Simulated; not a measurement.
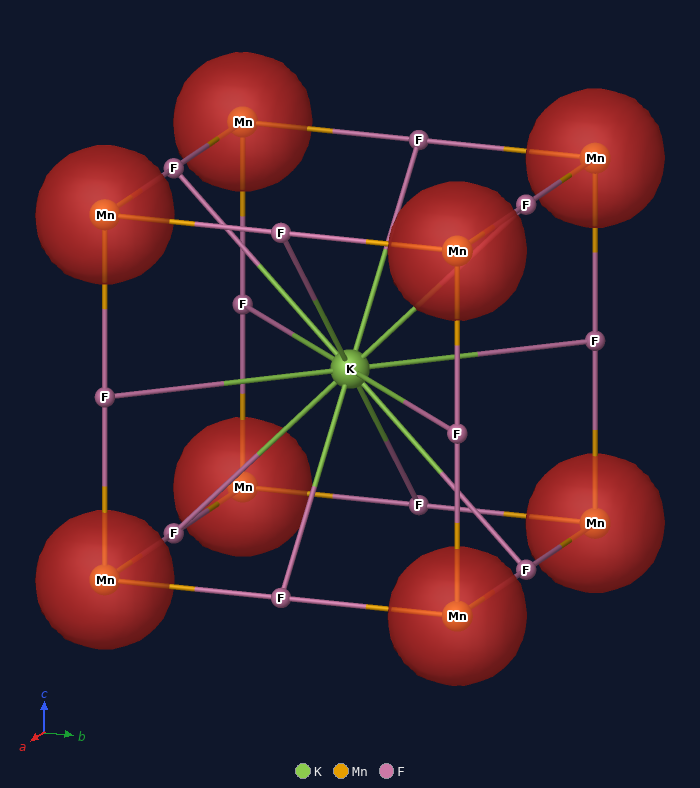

Figure. KMnF3. Isosurfaces of the spin density (up minus down) at +0.5 (red) and −0.5 e/Å³ (blue), seen slightly off an axis. Sticks mark near contacts.

Space group Pm-3m; spin-polarised.

The calculation used DFT r2SCAN, scalar-relativistic, plane waves, PAW.

In a PAW calculation such maps are meaningful between the atoms, not at the nuclei.

```
K Mn F
1.0
     4.18690    0.00000    0.00000
     0.00000    4.18690    0.00000
     0.00000    0.00000    4.18690
K Mn F
1 1 3
Direct
  0.50000 0.50000 0.50000
  0.00000 0.00000 0.00000
  0.50000 0.00000 0.00000
  0.00000 0.50000 0.00000
  0.00000 0.00000 0.50000
```

Q: Which atoms carry the moments, and with what signs?

A: The largest spin moments sit on Mn: +4.2 μB in one cell of 5 atoms, with smaller moments on other sites: F (up to +0.07 μB): parallel main moments, as the calculation's own cell holds one site of this kind. The cell of the calculation (5 atoms) carries 5.0 μB of net spin moment. Only one sign reaches the isovalue.

Run time: the r2SCAN single point behind this (5 atoms in its input) took 34 s of wall time on one thread of Arm Neoverse V2, with a peak memory of 0.59 GiB. The host was shared with other jobs. The program was a development build.
